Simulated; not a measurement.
## Run report: C20H, geometry relaxation (part 2 of 4)

C20H (slab, 21 atoms in the cell); DFT PBE, scalar-relativistic, plane waves, PAW, PAW set soft_1, spin-polarised; cutoff 420 eV, 5×8×1 k-mesh, Gaussian smearing of 0.05 eV, collinear spins. The structure derives from an entry of the Crystallography Open Database. The input holds or restrains some coordinates.

Geometry of the input (Å; fractional positions):
```
5.0509  0.0000  0.0000
0.0000  3.5715  0.0000
0.0000  0.0000  20.3790
C  0.2500  0.0000  0.1963
C  0.7500  0.0000  0.1963
C  0.0000  0.2500  0.1963
C  0.5000  0.2500  0.1963
C  0.0000  0.5000  0.2582
C  0.5000  0.5000  0.2582
C  0.2500  0.7500  0.2582
C  0.7500  0.7500  0.2582
C  0.2500  0.0025  0.3199
C  0.7500  0.0025  0.3199
C  0.0000  0.2475  0.3199
C  0.5000  0.2475  0.3199
C  0.0000  0.5097  0.3836
C  0.5000  0.5097  0.3836
C  0.2500  0.7403  0.3836
C  0.7500  0.7403  0.3836
C  0.2500  0.0295  0.4357
C  0.7500  0.0295  0.4357
C  0.0000  0.2205  0.4357
C  0.5000  0.2205  0.4357
H  0.3750  0.0295  0.4817
```

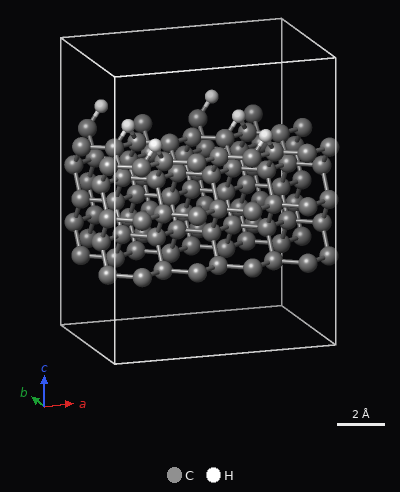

Figure 1. The geometry at step 1 of the log (ball-and-stick view of the 2 × 2 repeat of the cell, with the vacuum cut short, seen slightly off an axis).

## What the program printed, continued
```
SCF iter   1: F=—  HF=-5023.900333 eV  |F-HF|=—  |Δ(HF+E_count)|=         —  Δρ=4.02e-2 (↑3.94e-2 ↓4.02e-2)  dr2=1.98e1  dr2_m=2.96e-1  M=0.045 μB ∫|m|=0.227 μB  β_m=0.30  ethr=3.10e-3  p=-0.000 e·Å  D=-7.00e-7 V/Å  ΔV_dip=0.00 eV  dr2_dipole=1.47e-1  V_vac-E_F(+/−)=8.34/8.34 eV  ⟨swp⟩=8.6  Hψ=16329  notcnv=0  defer=359
efield: sawtooth ramp at fractional position 0.8190 (placed from the atoms, in the widest stretch of the axis that holds none; the zero of the levels goes with the place), width 0.0400; the density the first Hamiltonian is built on has a dipole p = -0.000 e·Å; the dipole correction subtracts the counter field D = -7.00e-7 V/Å, which shifts the + side's vacuum level by +0.00 eV against the − side's; the planar-averaged density in the ramp window peaks in size at 1.1e-6 e/Å³
preconditioner: auto → LDOS  [metal: Δε(μ)=0.014 eV  Ē_g=15.997 eV  σ=0.050 eV  W_gap=0.15  n_scr=48 (ndim 8)  ℏωp=17.4 eV  f_vac=0.582  D(μ)=5.85/eV (n_scr^D=24)]
spin=Collinear: LDOS preconditioning applied to the charge; magnetization (m = ρ↑ − ρ↓) channel mixes plain (no charge-response kernel on spin).
SCF iter   2: F=—  HF=-5019.903890 eV  |F-HF|=—  |Δ(HF+E_count)|=    4.00e0  Δρ=2.64e-2 (↑2.53e-2 ↓2.64e-2)  dr2=8.06e0  dr2_m=1.72e-1  M=0.013 μB ∫|m|=0.199 μB  β_m=0.30  ethr=3.10e-3  p=0.120 e·Å  D=5.92e-2 V/Å  ΔV_dip=-1.21 eV  dr2_dipole=1.55e-1  V_vac-E_F(+/−)=6.65/7.85 eV  ⟨swp⟩=3.3  Hψ=5192  notcnv=0  defer=664  κ⁻¹=1.0e0(r=1)
SCF iter   3: F=—  HF=-5017.686230 eV  |F-HF|=—  |Δ(HF+E_count)|=    2.22e0  Δρ=8.53e-3 (↑6.80e-3 ↓8.53e-3)  dr2=5.55e-1  dr2_m=9.48e-2  M=0.004 μB ∫|m|=0.174 μB  β_m=0.30  ethr=3.10e-3  p=0.262 e·Å  D=1.29e-1 V/Å  ΔV_dip=-2.62 eV  dr2_dipole=1.11e-1  V_vac-E_F(+/−)=4.33/6.96 eV  ⟨swp⟩=5.5  Hψ=6288  notcnv=0  defer=700  κ⁻¹=8.5e-3(r=2)
SCF iter   4: F=—  HF=-5017.721288 eV  |F-HF|=—  |Δ(HF+E_count)|=   3.51e-2  Δρ=4.57e-3 (↑4.56e-3 ↓4.57e-3)  dr2=6.94e-2  dr2_m=5.67e-2  M=0.002 μB ∫|m|=0.141 μB  β_m=0.30  ethr=6.85e-4  p=0.198 e·Å  D=9.75e-2 V/Å  ΔV_dip=-1.99 eV  dr2_dipole=4.36e-3  V_vac-E_F(+/−)=4.56/6.54 eV  ⟨swp⟩=3.6  Hψ=4083  notcnv=0  defer=701  κ⁻¹=2.3e-3(r=3)
SCF iter   5: F=—  HF=-5017.764073 eV  |F-HF|=—  |Δ(HF+E_count)|=   4.28e-2  Δρ=3.38e-3 (↑3.38e-3 ↓3.28e-3)  dr2=2.76e-2  dr2_m=3.30e-2  M=-0.008 μB ∫|m|=0.126 μB  β_m=0.30  ethr=8.57e-5  p=0.177 e·Å  D=8.70e-2 V/Å  ΔV_dip=-1.77 eV  dr2_dipole=3.86e-4  V_vac-E_F(+/−)=4.64/6.41 eV  ⟨swp⟩=3.5  Hψ=3799  notcnv=0  defer=700  κ⁻¹=6.1e-4(r=4)
SCF iter   6: F=—  HF=-5017.788233 eV  |F-HF|=—  |Δ(HF+E_count)|=   2.42e-2  Δρ=2.42e-3 (↑2.41e-3 ↓2.42e-3)  dr2=3.81e-3  dr2_m=1.91e-2  M=-0.015 μB ∫|m|=0.118 μB  β_m=0.30  ethr=3.41e-5  p=0.157 e·Å  D=7.72e-2 V/Å  ΔV_dip=-1.57 eV  dr2_dipole=8.52e-5  V_vac-E_F(+/−)=4.65/6.22 eV  ⟨swp⟩=3.4  Hψ=4048  notcnv=0  defer=702  κ⁻¹=4.9e-5(r=5)
SCF iter   7: F=—  HF=-5017.800959 eV  |F-HF|=—  |Δ(HF+E_count)|=   1.27e-2  Δρ=1.84e-3 (↑1.81e-3 ↓1.84e-3)  dr2=9.89e-4  dr2_m=1.11e-2  M=-0.022 μB ∫|m|=0.116 μB  β_m=0.30  ethr=4.70e-6  p=0.153 e·Å  D=7.55e-2 V/Å  ΔV_dip=-1.54 eV  dr2_dipole=7.27e-7  V_vac-E_F(+/−)=4.64/6.17 eV  ⟨swp⟩=2.3  Hψ=4163  notcnv=0  defer=702
Mixer restart at iter 7: flushing history
spin-set hold released at iteration 7 (site moments contracting): the magnetisation degrees of freedom join the quasi-Newton model from the next iteration; the mixer history was flushed
SCF iter   8: F=—  HF=-5017.808303 eV  |F-HF|=—  |Δ(HF+E_count)|=   7.34e-3  Δρ=1.42e-3 (↑1.39e-3 ↓1.42e-3)  dr2=6.55e-4  dr2_m=6.58e-3  M=-0.026 μB ∫|m|=0.120 μB  β_m=0.65  ethr=1.22e-6  p=0.152 e·Å  D=7.48e-2 V/Å  ΔV_dip=-1.52 eV  dr2_dipole=1.22e-7  V_vac-E_F(+/−)=4.64/6.16 eV  ⟨swp⟩=3.0  Hψ=3931  notcnv=0  defer=702
density mixer auto → msr1: a metal under ldos (density of states about μ 0.89 of a free-electron gas's, 48 screened modes)
SCF iter   9: F=—  HF=-5017.819837 eV  |F-HF|=—  |Δ(HF+E_count)|=   1.15e-2  Δρ=6.40e-4 (↑6.40e-4 ↓5.35e-4)  dr2=1.16e-4  dr2_m=1.15e-3  M=-0.037 μB ∫|m|=0.197 μB  β_m=0.82  ethr=8.09e-7  p=0.147 e·Å  D=7.22e-2 V/Å  ΔV_dip=-1.47 eV  dr2_dipole=4.03e-6  V_vac-E_F(+/−)=4.63/6.11 eV  ⟨swp⟩=4.0  Hψ=5596  notcnv=0  defer=702
SCF iter  10: F=—  HF=-5017.821575 eV  |F-HF|=—  |Δ(HF+E_count)|=   1.74e-3  Δρ=9.01e-4 (↑9.01e-4 ↓7.44e-4)  dr2=1.72e-4  dr2_m=2.27e-3  M=-0.031 μB ∫|m|=0.275 μB  β_m=0.49  ethr=1.44e-7  p=0.146 e·Å  D=7.20e-2 V/Å  ΔV_dip=-1.47 eV  dr2_dipole=1.77e-6  V_vac-E_F(+/−)=4.63/6.10 eV  ⟨swp⟩=3.0  Hψ=4207  notcnv=0  defer=702
SCF iter  11: F=-5017.840193 eV  HF=-5017.831442 eV  |F-HF|=8.75e-3  |Δ(HF+E_count)|=   9.87e-3  Δρ=1.70e-3 (↑1.70e-3 ↓1.42e-3)  dr2=6.30e-4  dr2_m=8.17e-3  M=0.010 μB ∫|m|=0.533 μB  β_m=0.40  ethr=1.44e-7  p=0.146 e·Å  D=7.18e-2 V/Å  ΔV_dip=-1.46 eV  dr2_dipole=2.16e-5  V_vac-E_F(+/−)=4.62/6.09 eV  ⟨swp⟩=3.8  Hψ=5293  notcnv=0  defer=702  recentre
SCF iter  12: F=-5017.840369 eV  HF=-5017.831482 eV  |F-HF|=8.89e-3  |Δ(HF+E_count)|=   4.06e-5  Δρ=1.69e-3 (↑1.69e-3 ↓1.44e-3)  dr2=5.74e-4  dr2_m=8.26e-3  M=0.015 μB ∫|m|=0.535 μB  β_m=0.23  ethr=1.44e-7  p=0.146 e·Å  D=7.18e-2 V/Å  ΔV_dip=-1.46 eV  dr2_dipole=2.48e-5  V_vac-E_F(+/−)=4.62/6.09 eV  ⟨swp⟩=1.0  Hψ=2048  notcnv=0  defer=702
SCF iter  13: F=-5017.864904 eV  HF=-5017.847025 eV  |F-HF|=1.79e-2  |Δ(HF+E_count)|=   1.55e-2  Δρ=2.19e-3 (↑2.19e-3 ↓2.16e-3)  dr2=2.91e-4  dr2_m=1.59e-2  M=0.074 μB ∫|m|=0.775 μB  β_m=0.75  ethr=1.44e-7  p=0.146 e·Å  D=7.18e-2 V/Å  ΔV_dip=-1.46 eV  dr2_dipole=1.77e-6  V_vac-E_F(+/−)=4.61/6.07 eV  ⟨swp⟩=3.9  Hψ=5265  notcnv=0  defer=702
SCF iter  14: F=-5017.825182 eV  HF=-5017.822585 eV  |F-HF|=2.60e-3  |Δ(HF+E_count)|=   2.44e-2  Δρ=1.09e-3 (↑1.09e-3 ↓7.46e-4)  dr2=7.55e-4  dr2_m=2.83e-3  M=-0.047 μB ∫|m|=0.307 μB  β_m=0.75  ethr=1.44e-7  p=0.146 e·Å  D=7.18e-2 V/Å  ΔV_dip=-1.46 eV  dr2_dipole=2.48e-5  V_vac-E_F(+/−)=4.63/6.10 eV  ⟨swp⟩=4.3  Hψ=6625  notcnv=0  defer=702  recentre
SCF iter  15: F=-5017.825042 eV  HF=-5017.823123 eV  |F-HF|=1.92e-3  |Δ(HF+E_count)|=   5.38e-4  Δρ=1.26e-3 (↑1.26e-3 ↓6.83e-4)  dr2=1.95e-3  dr2_m=3.11e-3  M=-0.054 μB ∫|m|=0.321 μB  β_m=0.38  ethr=1.44e-7  p=0.145 e·Å  D=7.15e-2 V/Å  ΔV_dip=-1.46 eV  dr2_dipole=9.26e-5  V_vac-E_F(+/−)=4.63/6.09 eV  ⟨swp⟩=2.4  Hψ=3254  notcnv=0  defer=702  recentre
SCF iter  16: F=-5017.931195 eV  HF=-5017.892612 eV  |F-HF|=3.86e-2  |Δ(HF+E_count)|=   6.95e-2  Δρ=3.39e-3 (↑3.09e-3 ↓3.39e-3)  dr2=1.92e-3  dr2_m=3.52e-2  M=0.188 μB ∫|m|=1.234 μB  β_m=0.42  ethr=1.44e-7  p=0.145 e·Å  D=7.16e-2 V/Å  ΔV_dip=-1.46 eV  dr2_dipole=3.46e-4  V_vac-E_F(+/−)=4.58/6.04 eV  ⟨swp⟩=5.6  Hψ=7292  notcnv=0  defer=702
SCF iter  17: F=-5018.020184 eV  HF=-5018.000895 eV  |F-HF|=1.93e-2  |Δ(HF+E_count)|=   1.08e-1  Δρ=3.27e-3 (↑2.80e-3 ↓3.27e-3)  dr2=1.36e-2  dr2_m=3.05e-2  M=0.225 μB ∫|m|=1.837 μB  β_m=0.55  ethr=1.44e-7  p=0.144 e·Å  D=7.08e-2 V/Å  ΔV_dip=-1.44 eV  dr2_dipole=4.25e-3  V_vac-E_F(+/−)=4.52/5.96 eV  ⟨swp⟩=5.7  Hψ=7968  notcnv=0  defer=702
SCF iter  18: F=-5018.011291 eV  HF=-5018.117921 eV  |F-HF|=1.07e-1  |Δ(HF+E_count)|=   1.17e-1  Δρ=2.44e-3 (↑2.44e-3 ↓1.86e-3)  dr2=9.46e-2  dr2_m=1.04e-2  M=0.213 μB ∫|m|=2.709 μB  β_m=1.00  ethr=1.44e-7  p=0.139 e·Å  D=6.86e-2 V/Å  ΔV_dip=-1.40 eV  dr2_dipole=3.01e-2  V_vac-E_F(+/−)=4.46/5.86 eV  ⟨swp⟩=5.7  Hψ=9416  notcnv=0  defer=709  recentre
SCF iter  19: F=-5017.855437 eV  HF=-5017.850307 eV  |F-HF|=5.13e-3  |Δ(HF+E_count)|=   2.68e-1  Δρ=2.32e-3 (↑2.09e-3 ↓2.32e-3)  dr2=1.15e-2  dr2_m=1.55e-2  M=0.029 μB ∫|m|=0.809 μB  β_m=1.00  ethr=1.44e-7  p=0.141 e·Å  D=6.95e-2 V/Å  ΔV_dip=-1.42 eV  dr2_dipole=2.60e-3  V_vac-E_F(+/−)=4.62/6.03 eV  ⟨swp⟩=6.6  Hψ=10942  notcnv=0  defer=716  recentre
SCF iter  20: F=-5018.042922 eV  HF=-5018.013642 eV  |F-HF|=2.93e-2  |Δ(HF+E_count)|=   1.63e-1  Δρ=3.08e-3 (↑2.81e-3 ↓3.08e-3)  dr2=6.22e-3  dr2_m=2.85e-2  M=0.202 μB ∫|m|=1.961 μB  β_m=0.36  ethr=1.44e-7  p=0.135 e·Å  D=6.65e-2 V/Å  ΔV_dip=-1.36 eV  dr2_dipole=6.57e-4  V_vac-E_F(+/−)=4.52/5.88 eV  ⟨swp⟩=5.5  Hψ=9216  notcnv=0  defer=709
SCF iter  21: F=-5018.091644 eV  HF=-5018.103767 eV  |F-HF|=1.21e-2  |Δ(HF+E_count)|=   9.01e-2  Δρ=1.53e-3 (↑1.32e-3 ↓1.53e-3)  dr2=1.53e-2  dr2_m=6.32e-3  M=0.208 μB ∫|m|=2.504 μB  β_m=0.76  ethr=1.44e-7  p=0.129 e·Å  D=6.34e-2 V/Å  ΔV_dip=-1.29 eV  dr2_dipole=5.91e-3  V_vac-E_F(+/−)=4.49/5.78 eV  ⟨swp⟩=5.5  Hψ=8409  notcnv=0  defer=704
SCF iter  22: F=-5018.096528 eV  HF=-5018.080099 eV  |F-HF|=1.64e-2  |Δ(HF+E_count)|=   2.37e-2  Δρ=2.09e-3 (↑1.91e-3 ↓2.09e-3)  dr2=5.88e-4  dr2_m=1.34e-2  M=0.204 μB ∫|m|=2.383 μB  β_m=0.79  ethr=1.44e-7  p=0.121 e·Å  D=5.95e-2 V/Å  ΔV_dip=-1.21 eV  dr2_dipole=2.37e-6  V_vac-E_F(+/−)=4.51/5.72 eV  ⟨swp⟩=4.3  Hψ=7016  notcnv=0  defer=704
SCF iter  23: F=-5018.110717 eV  HF=-5018.115955 eV  |F-HF|=5.24e-3  |Δ(HF+E_count)|=   3.59e-2  Δρ=8.68e-4 (↑5.27e-4 ↓8.68e-4)  dr2=5.45e-3  dr2_m=1.56e-3  M=0.214 μB ∫|m|=2.811 μB  β_m=0.89  ethr=1.44e-7  p=0.111 e·Å  D=5.45e-2 V/Å  ΔV_dip=-1.11 eV  dr2_dipole=1.99e-3  V_vac-E_F(+/−)=4.47/5.59 eV  ⟨swp⟩=5.5  Hψ=8012  notcnv=0  defer=703
SCF iter  24: F=-5018.103778 eV  HF=-5018.092569 eV  |F-HF|=1.12e-2  |Δ(HF+E_count)|=   2.34e-2  Δρ=1.71e-3 (↑1.58e-3 ↓1.71e-3)  dr2=3.85e-4  dr2_m=9.09e-3  M=0.208 μB ∫|m|=2.465 μB  β_m=0.89  ethr=1.44e-7  p=0.117 e·Å  D=5.78e-2 V/Å  ΔV_dip=-1.18 eV  dr2_dipole=2.13e-5  V_vac-E_F(+/−)=4.51/5.68 eV  ⟨swp⟩=5.4  Hψ=8136  notcnv=0  defer=707  recentre
SCF iter  25: F=-5018.117776 eV  HF=-5018.118149 eV  |F-HF|=3.73e-4  |Δ(HF+E_count)|=   2.56e-2  Δρ=2.35e-4 (↑2.35e-4 ↓1.86e-4)  dr2=5.33e-4  dr2_m=7.41e-5  M=0.228 μB ∫|m|=2.826 μB  β_m=0.79  ethr=1.44e-7  p=0.106 e·Å  D=5.22e-2 V/Å  ΔV_dip=-1.06 eV  dr2_dipole=5.37e-5  V_vac-E_F(+/−)=4.48/5.54 eV  ⟨swp⟩=5.5  Hψ=7850  notcnv=0  defer=707
SCF iter  26: F=-5018.118198 eV  HF=-5018.118189 eV  |F-HF|=9.17e-6  |Δ(HF+E_count)|=   3.98e-5  Δρ=1.03e-4 (↑7.20e-5 ↓1.03e-4)  dr2=3.81e-5  dr2_m=2.11e-5  M=0.229 μB ∫|m|=2.816 μB  β_m=0.87  ethr=1.44e-7  p=0.106 e·Å  D=5.20e-2 V/Å  ΔV_dip=-1.06 eV  dr2_dipole=4.33e-6  V_vac-E_F(+/−)=4.48/5.54 eV  ⟨swp⟩=3.4  Hψ=4796  notcnv=0  defer=708
SCF iter  27: F=-5018.118238 eV  HF=-5018.118243 eV  |F-HF|=4.83e-6  |Δ(HF+E_count)|=   5.41e-5  Δρ=4.39e-5 (↑3.76e-5 ↓4.39e-5)  dr2=1.16e-5  dr2_m=4.12e-6  M=0.231 μB ∫|m|=2.805 μB  β_m=0.85  ethr=1.93e-8  p=0.106 e·Å  D=5.20e-2 V/Å  ΔV_dip=-1.06 eV  dr2_dipole=1.15e-6  V_vac-E_F(+/−)=4.48/5.54 eV  ⟨swp⟩=38.4  Hψ=42009  notcnv=0
SCF iter  28: F=-5018.118249 eV  HF=-5018.118250 eV  |F-HF|=8.62e-7  |Δ(HF+E_count)|=   6.84e-6  Δρ=2.50e-5 (↑1.92e-5 ↓2.50e-5)  dr2=2.73e-6  dr2_m=1.39e-6  M=0.232 μB ∫|m|=2.808 μB  β_m=0.90  ethr=1.43e-8  p=0.106 e·Å  D=5.20e-2 V/Å  ΔV_dip=-1.06 eV  dr2_dipole=3.65e-7  V_vac-E_F(+/−)=4.48/5.54 eV  ⟨swp⟩=19.5  Hψ=26440  notcnv=0
SCF iter  29: F=-5018.118253 eV  HF=-5018.118253 eV  |F-HF|=8.97e-8  |Δ(HF+E_count)|=   3.14e-6  Δρ=1.53e-5 (↑1.33e-5 ↓1.53e-5)  dr2=7.83e-7  dr2_m=5.85e-7  M=0.233 μB ∫|m|=2.812 μB  β_m=0.95  ethr=3.37e-9  p=0.106 e·Å  D=5.20e-2 V/Å  ΔV_dip=-1.06 eV  dr2_dipole=5.98e-9  V_vac-E_F(+/−)=4.48/5.54 eV  ⟨swp⟩=17.6  Hψ=24609  notcnv=0
SCF iter  30: F=-5018.118254 eV  HF=-5018.118254 eV  |F-HF|=1.97e-7  |Δ(HF+E_count)|=   1.22e-6  Δρ=1.24e-5 (↑1.24e-5 ↓1.01e-5)  dr2=3.41e-7  dr2_m=3.86e-7  M=0.234 μB ∫|m|=2.813 μB  ethr=9.67e-10  p=0.106 e·Å  D=5.20e-2 V/Å  ΔV_dip=-1.06 eV  dr2_dipole=1.79e-9  V_vac-E_F(+/−)=4.48/5.54 eV  ⟨swp⟩=15.4  Hψ=22972  notcnv=0
at 7 of the mixer's solves, the last at iteration 20, it left a direction of its history that read negative out of its fit and stepped the other way along it
SCF 1 converged in 30 iterations: F = -5018.118254 eV  dr2 = 3.41e-7
  greatest PAW one-centre occupation: 0.673 electrons in one spin orbital (limit 2), on the C atom at site 1 (counted from 0), in its partial waves of l = 0
relax step   1: F+E_penalty+E_count = -5018.11825433 eV  Δ(F+E_penalty+E_count) = +0.000e0 eV  max|allowed force component| = 2.881e0 eV/Å  Δτ_max = 0.0000 Å  (30 SCF iters, dr2 threshold 1.56e-5 eV, accepted)
Initial density: handed on by an earlier stage of this run
Starting moments: Σ|m| = 1 μB on 1 of 21 sites; this step starts from the density that it was given
Initial wavefunctions: those handed on with the density
iter 1 solved again at ethr=2.64e-5 eV; its pass at ethr=3.10e-3 eV (dr2=2.14e-2 eV) is discarded
SCF iter   1: F=—  HF=-5018.243898 eV  |F-HF|=—  |Δ(HF+E_count)|=         —  Δρ=2.35e-3 (↑1.29e-3 ↓2.35e-3)  dr2=1.98e-2  dr2_m=6.49e-3  M=0.230 μB ∫|m|=2.814 μB  β_m=1.20  ethr=2.64e-5  p=0.106 e·Å  D=5.20e-2 V/Å  ΔV_dip=-1.06 eV  dr2_dipole=8.89e-4  V_vac-E_F(+/−)=4.45/5.51 eV  ⟨swp⟩=2.2  Hψ=9055  notcnv=0  defer=709
efield: sawtooth ramp at fractional position 0.8190 (handed on by an earlier solve), width 0.0400; the density the first Hamiltonian is built on has a dipole p = 0.106 e·Å; the dipole correction subtracts the counter field D = 5.20e-2 V/Å, which shifts the + side's vacuum level by -1.06 eV against the − side's; the planar-averaged density in the ramp window peaks in size at 1.3e-6 e/Å³
preconditioner: auto → LDOS  [metal: Δε(μ)=0.027 eV  Ē_g=15.155 eV  σ=0.050 eV  W_gap=0.30  n_scr=48 (ndim 8)  ℏωp=17.4 eV  f_vac=0.592  D(μ)=1.92/eV (n_scr^D=6)]
spin=Collinear: LDOS preconditioning applied to the charge; magnetization (m = ρ↑ − ρ↓) channel mixes plain (no charge-response kernel on spin).
SCF iter   2: F=—  HF=-5018.258835 eV  |F-HF|=—  |Δ(HF+E_count)|=   1.49e-2  Δρ=9.50e-4 (↑8.45e-4 ↓9.50e-4)  dr2=9.06e-3  dr2_m=1.02e-4  M=0.230 μB ∫|m|=2.805 μB  β_m=0.33  ethr=2.45e-5  p=0.106 e·Å  D=5.24e-2 V/Å  ΔV_dip=-1.07 eV  dr2_dipole=5.81e-4  V_vac-E_F(+/−)=4.45/5.52 eV  ⟨swp⟩=3.0  Hψ=4056  notcnv=0  defer=709
density mixer auto → msr1: a metal under ldos (density of states about μ 0.54 of a free-electron gas's, 48 screened modes)
SCF iter   3: F=—  HF=-5018.256992 eV  |F-HF|=—  |Δ(HF+E_count)|=   1.84e-3  Δρ=7.22e-4 (↑7.22e-4 ↓5.44e-4)  dr2=3.07e-3  dr2_m=5.02e-4  M=0.231 μB ∫|m|=2.806 μB  β_m=0.66  ethr=1.12e-5  p=0.107 e·Å  D=5.29e-2 V/Å  ΔV_dip=-1.08 eV  dr2_dipole=2.80e-4  V_vac-E_F(+/−)=4.45/5.52 eV  ⟨swp⟩=2.0  Hψ=3150  notcnv=0  defer=708
SCF iter   4: F=—  HF=-5018.257838 eV  |F-HF|=—  |Δ(HF+E_count)|=   8.46e-4  Δρ=7.73e-5 (↑5.80e-5 ↓7.73e-5)  dr2=5.40e-5  dr2_m=3.20e-6  M=0.233 μB ∫|m|=2.809 μB  β_m=0.71  ethr=3.79e-6  p=0.110 e·Å  D=5.40e-2 V/Å  ΔV_dip=-1.10 eV  dr2_dipole=1.14e-6  V_vac-E_F(+/−)=4.43/5.53 eV  ⟨swp⟩=2.2  Hψ=3651  notcnv=0  defer=708
SCF iter   5: F=-5018.257862 eV  HF=-5018.257860 eV  |F-HF|=2.66e-6  |Δ(HF+E_count)|=   2.18e-5  Δρ=3.18e-5 (↑2.44e-5 ↓3.18e-5)  dr2=9.58e-6  dr2_m=6.62e-7  M=0.233 μB ∫|m|=2.810 μB  ethr=6.67e-8  p=0.110 e·Å  D=5.41e-2 V/Å  ΔV_dip=-1.10 eV  dr2_dipole=1.17e-8  V_vac-E_F(+/−)=4.43/5.54 eV  ⟨swp⟩=27.8  Hψ=31970  notcnv=0
SCF 2 converged in 5 iterations: F = -5018.257862 eV  dr2 = 9.58e-6
[... from here on the iterations of each SCF are left out, up to the last one ...]
```

Timing: a run of the PBE relaxation behind this (21 atoms in its input) took 14 min on 2 threads of Arm Neoverse N1, with a peak memory of 1.1 GiB. Command: `dft run input.yaml --threads 2 --pin off --max-ram 6144MiB --backend cpu --events-out ev --progress --plain --runs-dir out`. The host was shared with other jobs. The program was a development build.
